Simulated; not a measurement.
Al2Ru: several calculations on one system

### Relaxation

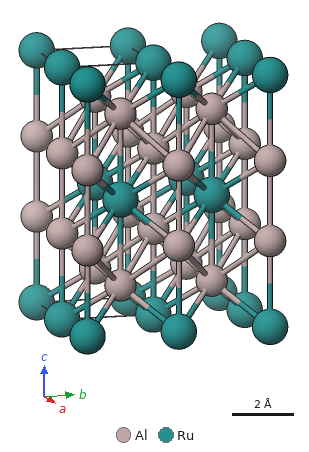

A crystal of Al2Ru (set up in I4/mmm), before the relaxation. The picture is a ball-and-stick view of the conventional cell (2 times the calculation's cell), repeated 2 × 2 × 1 with one cell outlined, seen slightly off an axis. Lengths and directions refer to the drawn axes.

Theory: DFT PBE, scalar-relativistic, plane waves, PAW.

Input
```yaml
crystal:
  lattice:
    - [-1.56042162, 1.56042162, 4.22180559]
    - [1.56042162, -1.56042162, 4.22180559]
    - [1.56042162, 1.56042162, -4.22180559]
  atoms:
    - { symbol: Al, position: [0.65920219, 0.65920219, 0.0] }
    - { symbol: Al, position: [0.34079781, 0.34079781, 0.0] }
    - { symbol: Ru, position: [0.0, 0.0, 0.0] }
basis:
  ecutwfc: 420
kpoints:
  mp_grid: { grid: [18, 18, 18] }
hamiltonian:
  xc: pbe
scf:
  occupations: { method: gaussian, width: 0.1 }
output:
  forces: true
  stress: true
  eigenvalues: true
relax:
  adjacent_minimum: "off"
  f_tol: 0.005
  max_steps: 80
  cell: { stress_tol: 0.05 }
```

Launched with:
```bash
dft run input.yaml --threads 1 --pin off --max-ram 2560MiB --backend cpu --events-out ev --progress --plain --runs-dir out
```

Question: Predict the outcome.

Answer: After 3 accepted moves (4 points after the start) the energy has fallen by 11.8 meV per cell of the calculation. Largest force component: 0.052 eV/Å at the start, 0.0039 eV/Å at the end. The pressure goes from 3.99 to 0.02 GPa. The SCF was repeated once at an unchanged geometry on a basis and grid sized afresh for the cell, which shifted the energy by 0.4 meV per cell of the calculation at most. The atoms keep their places relative to the cell (all moves are under 0.005 Å). The volume changes by +2.2 %, with a = b 3.121 → 3.150 Å (+0.9 %), c 8.444 → 8.474 Å (+0.4 %). Some distances before and after: Al1–Ru3 2.584 → 2.605 Å, Al1–Al2 2.687 → 2.706 Å, Al1–Ru3 (another image) 2.878 → 2.887 Å. The space group stays I4/mmm (No. 139). The run took 38 s on 1 thread of Intel(R) Xeon(R) 6975P-C (Granite Rapids) (shared host), peak memory 0.62 GiB.

The end point in the same view:

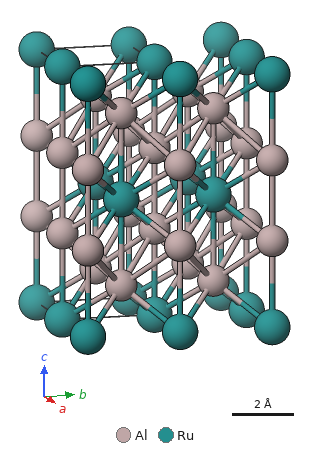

### Relaxation

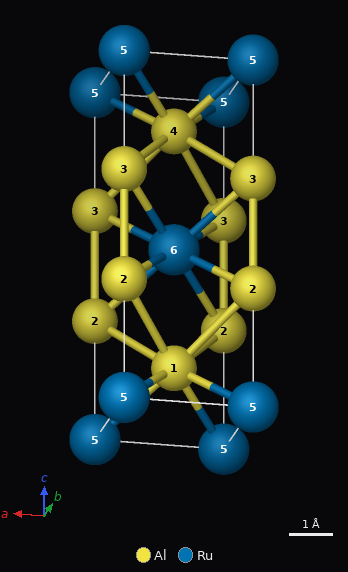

Starting structure of crystalline Al2Ru (set up in I4/mmm). A ball-and-stick model of the cell of the calculation, seen from a free direction.

Case: biaxial strain in the a-b plane of -2.0 %; c and atoms relaxed.

All numbers below come from an electronic-structure code, DFT PBE, scalar-relativistic, plane waves, PAW.

Input
```yaml
crystal:
  lattice:
    - [3.0867191532, 0.0, 0.0]
    - [0.0, 3.0867191532, 0.0]
    - [0.0, 0.0, 8.5761666368]
  atoms:
    - { symbol: Al, position: [0.5, 0.5, 0.1586329877] }
    - { symbol: Al, position: [0.0, 0.0, 0.3413670123] }
    - { symbol: Al, position: [0.0, 0.0, 0.6586329877] }
    - { symbol: Al, position: [0.5, 0.5, 0.8413670123] }
    - { symbol: Ru, position: [0.0, 0.0, 0.0] }
    - { symbol: Ru, position: [0.5, 0.5, 0.5] }
basis:
  ecutwfc: 420
kpoints:
  mp_grid: { grid: [12, 12, 4] }
hamiltonian:
  xc: pbe
scf:
  occupations: { method: gaussian, width: 0.1 }
output:
  forces: true
  stress: true
  eigenvalues: true
relax:
  adjacent_minimum: "off"
  f_tol: 0.008
  max_steps: 40
  cell: { stress_tol: 0.015, fix: [a, b, gamma] }
```

Command:
```bash
dft run input.yaml --threads 1 --pin off --max-ram 2560MiB --backend cpu --events-out ev --progress --plain --runs-dir out
```

### Where does the relaxation end?

The largest moves relative to the cell, 0.006 Å, are those of Al1, Al2, Al3 and Al4. Al2 goes along +c. Ru stays in place. The volume changes by +0.6 %, with a = b unchanged at 3.087 Å, c 8.576 → 8.625 Å (+0.6 %). Some distances before and after: Al1–Al2 2.687 → 2.700 Å. The space group stays I4/mmm (No. 139). Over 3 accepted moves (4 points after the start) the energy falls by 2.4 meV per cell of the calculation. Largest force component: 0.057 eV/Å at the start, under 0.0001 eV/Å at the end. The pressure goes from 5.30 to 4.42 GPa. The SCF was repeated once at an unchanged geometry on a basis and grid sized afresh for the cell, which shifted the energy by 0.2 meV per cell of the calculation at most. Cost: 24 s on 1 thread of Intel(R) Xeon(R) 6975P-C (Granite Rapids) (shared host), peak memory 0.48 GiB.

### A change

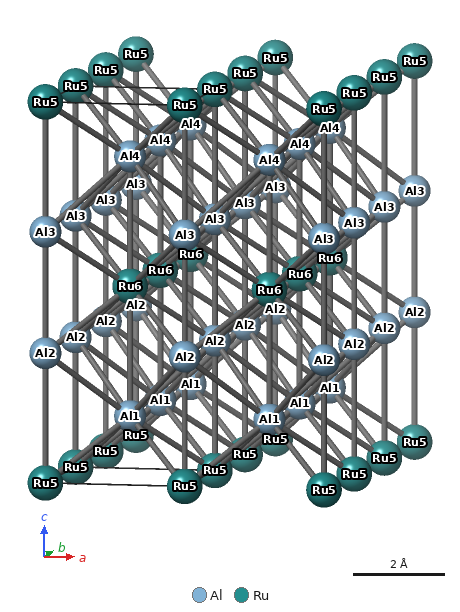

Reference structure: crystalline Al2Ru (set up in I4/mmm). The picture is a ball-and-stick view of the cell of the calculation, repeated 2 × 3 × 1 with one cell outlined, seen slightly off an axis.

All numbers below come from DFT PBE, scalar-relativistic, plane waves, PAW. Set-up: plane-wave cutoff 420 eV; k-point mesh 12 × 12 × 4; occupations gaussian; smearing width 0.1 eV; no spin polarisation.

Change: Biaxial strain in the a–b plane, −2.0 %, is applied. The c axis and the atoms are relaxed.

What does the calculation give for the changed structure?

Energy change: +11.3 meV per atom. Pressure: 0.0 GPa before, 4.4 GPa after. The principal stresses (compression positive) are 0.0 GPa along c and 6.6 GPa across it. The drawn cell changes as follows: a = b 3.150 → 3.087 Å (−2.0 %), c 8.474 → 8.625 Å (+1.8 %); the volume changes by −2.3 %. The largest moves relative to the cell, 0.013 Å, are those of Al1, Al2, Al3 and Al4. Al2 goes along +c. Ru stays in place. Near-neighbour distances before and after: Al–Ru 2.887 → 2.951 Å, Al–Ru 2.605 → 2.573 Å, Al–Al 2.705 → 2.700 to 2.723 Å. The space group stays I4/mmm (No. 139).

The changed structure in the same view:

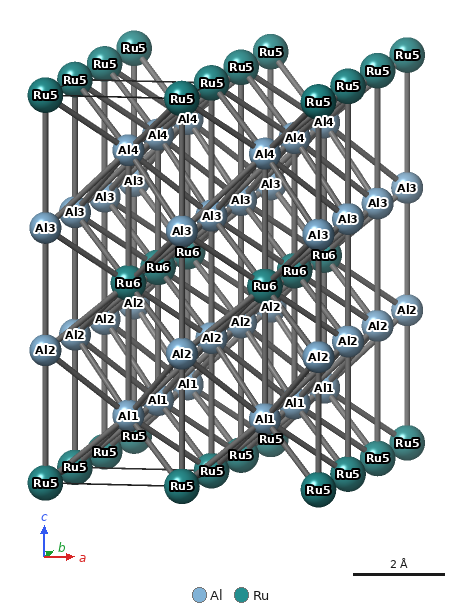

### Series

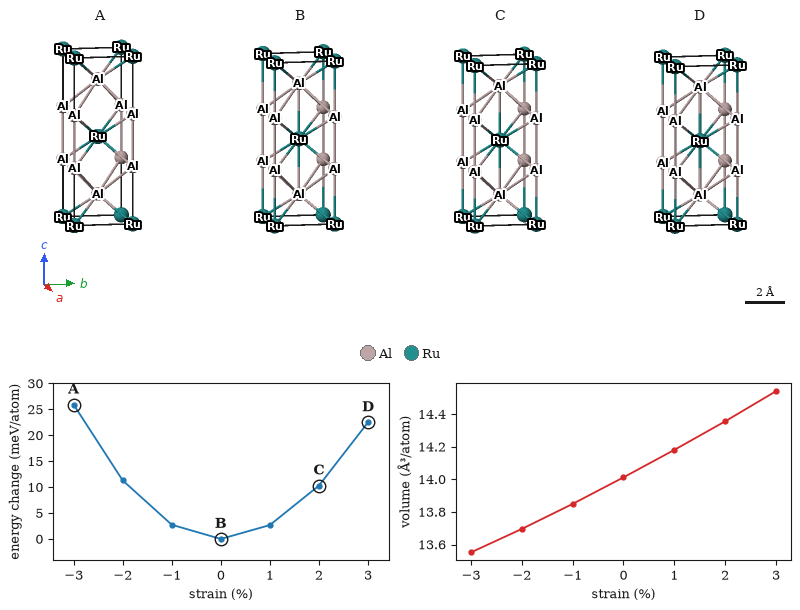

Members of a series of calculations on a crystal of Al2Ru (set up in I4/mmm), marked on the first curve. Style: ball-and-stick. Shown: the cell of the calculation, slightly off an axis.

Method: DFT PBE, scalar-relativistic, plane waves, PAW. (plane-wave cutoff 420 eV; k-point mesh 12 × 12 × 4; occupations gaussian; smearing width 0.1 eV; no spin polarisation)

> Describe the series.

Biaxial strain in the a–b plane, c and atoms relaxed. A (strain −3.0 %): energy change 25.9 meV/atom, volume 13.55 Å³ per atom. B (strain 0.0 %): energy change 0.0 meV/atom, volume 14.01 Å³ per atom. C (strain 2.0 %): energy change 10.3 meV/atom, volume 14.36 Å³ per atom. D (strain 3.0 %): energy change 22.5 meV/atom, volume 14.54 Å³ per atom. The rest compares A with D. Cell: a = b 3.055 → 3.244 Å (+6.2 %), c 8.711 → 8.289 Å (−4.8 %). Volume +7.3 %. Some distances before and after: Al–Ru 2.986 → 2.806 Å, Al–Ru 2.558 → 2.656 Å, Al–Al 2.738 → 2.677 Å.
